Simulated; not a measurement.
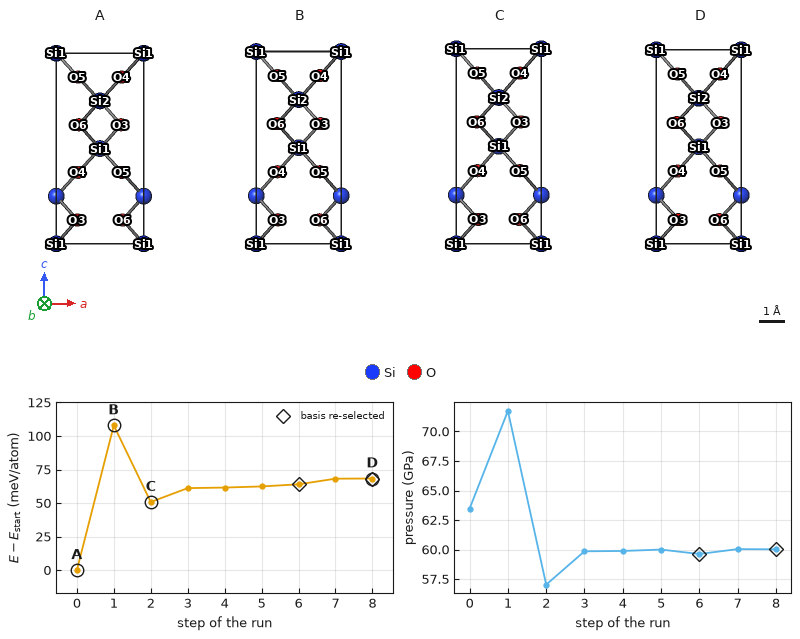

Frames of a relaxation of a crystal of SiO2 (set up in I-42d), marked on the history of the run. A ball-and-stick model of the conventional cell (2 times the calculation's cell), seen along the b axis. Lengths and directions refer to the drawn axes.

Case: relaxed at 60 GPa.

The calculation used DFT LDA, scalar-relativistic, plane waves, PAW. (plane-wave cutoff 420 eV; k-point mesh 10 × 10 × 10; occupations gaussian; smearing width 0.02 eV; target pressure 60 GPa; no spin polarisation; cell and atoms relaxed; force threshold 0.008 eV/Å; at most 50 steps)

Q: What happens along the run?

A: After 6 accepted moves (8 points after the start) the energy has risen by 68.3 meV per atom. With the target pressure of 60 GPa, the enthalpy E + pV changes by −40.8 meV per atom. The largest force component goes from 1.7 to 0.0013 eV/Å. The pressure goes from 63.47 to 60.02 GPa. The SCF was repeated twice at an unchanged geometry on a basis and grid sized afresh for the cell, which shifted the energy by 1.6 meV per atom at most. The largest moves relative to the cell, 0.067 Å, are those of O3, O4, O5 and O6. O4 goes along +b. Si stays in place. The volume changes by −3.7 %, with a = b 3.526 → 3.430 Å (−2.7 %), c 7.686 → 7.825 Å (+1.8 %). Among the contacts that change: Si1–O3 1.555 → 1.577 Å. Among the angles between lasting bonds that change: Si1–O3–Si2 113.9° → 111.1°. The space group stays I-42d (No. 122). Cost: 2 min on 1 thread of Arm Neoverse V1 (shared host), peak memory 0.39 GiB. Energy changes below include the shifts from bases selected anew. From step 0 to 1: O atoms move most (0.05 Å), volume −4.8 %, energy +108 meV per atom. From step 1 to 2: O atoms move most (0.02 Å), volume +1.8 %, energy −57.1 meV per atom. From step 2 to 8: volume −0.6 %, energy +17.5 meV per atom.

```json
{"step": "0", "E − E(0), meV/atom": "0.00", "largest force component, eV/Å": "1.6502", "pressure, GPa": "63.47", "volume, Å³/atom": "7.962", "note": ""}
{"step": "1", "E − E(0), meV/atom": "107.92", "largest force component, eV/Å": "0.9184", "pressure, GPa": "71.74", "volume, Å³/atom": "7.583", "note": ""}
{"step": "2", "E − E(0), meV/atom": "50.81", "largest force component, eV/Å": "0.1496", "pressure, GPa": "57.03", "volume, Å³/atom": "7.716", "note": ""}
{"step": "3", "E − E(0), meV/atom": "61.17", "largest force component, eV/Å": "0.0315", "pressure, GPa": "59.85", "volume, Å³/atom": "7.686", "note": ""}
{"step": "4", "E − E(0), meV/atom": "61.59", "largest force component, eV/Å": "0.0068", "pressure, GPa": "59.88", "volume, Å³/atom": "7.684", "note": ""}
{"step": "5", "E − E(0), meV/atom": "62.42", "largest force component, eV/Å": "0.0001", "pressure, GPa": "60.00", "volume, Å³/atom": "7.682", "note": ""}
{"step": "6", "E − E(0), meV/atom": "64.00", "largest force component, eV/Å": "0.0002", "pressure, GPa": "59.62", "volume, Å³/atom": "7.682", "note": "same geometry, new basis"}
{"step": "7", "E − E(0), meV/atom": "68.20", "largest force component, eV/Å": "0.0013", "pressure, GPa": "60.04", "volume, Å³/atom": "7.671", "note": ""}
{"step": "8", "E − E(0), meV/atom": "68.33", "largest force component, eV/Å": "0.0013", "pressure, GPa": "60.02", "volume, Å³/atom": "7.671", "note": "same geometry, new basis"}
```
